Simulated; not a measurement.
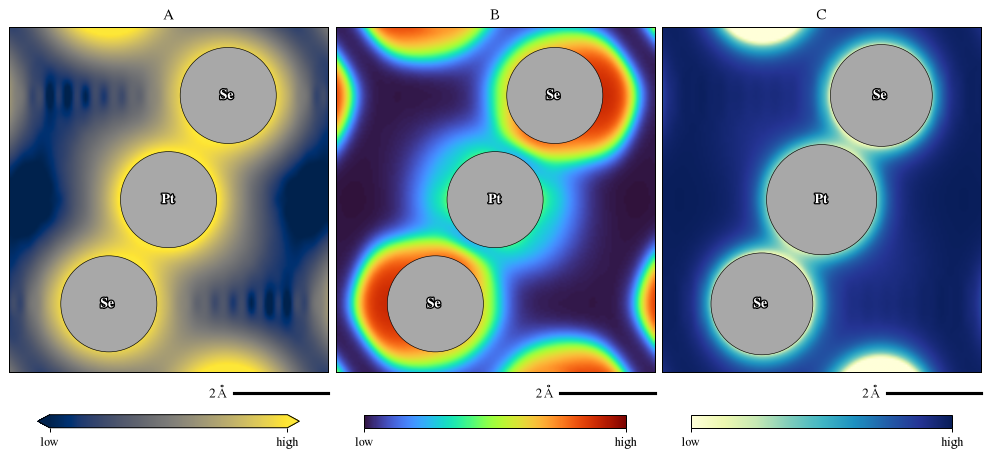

PtSe$_{2}$: 3 fields on the (110) plane of the conventional cell, with unlabelled colour scales. Grey discs cover the atomic cores.

Space group P-3m1; a structure from a database of computed crystals, not necessarily the ambient phase; changed on purpose from its base cell (biaxial strain in the a-b plane, c and atoms relaxed: +2.0 %).

All numbers below come from DFT PBE, scalar-relativistic, plane waves, PAW.

The panels show electron localisation function, electrostatic potential energy of an electron and valence pseudo-density in some order. Assign them.

Panel A: valence pseudo-density. Panel B: electron localisation function. Panel C: electrostatic potential energy of an electron (low next to the atoms, rising into the space between them). From the grid: Pt–Se (2.55 Å): ρ is about 0.55 e/Å³ halfway; the ELF is about 0.50 at the midpoint.

The PBE cell relaxation behind this (3 atoms in its input) took 2.2 min (wall time) on one thread of Intel Xeon Platinum 8259CL (Skylake/Cascade Lake), with a peak memory of 0.52 GiB. The host was shared with other jobs. The program was a development build.
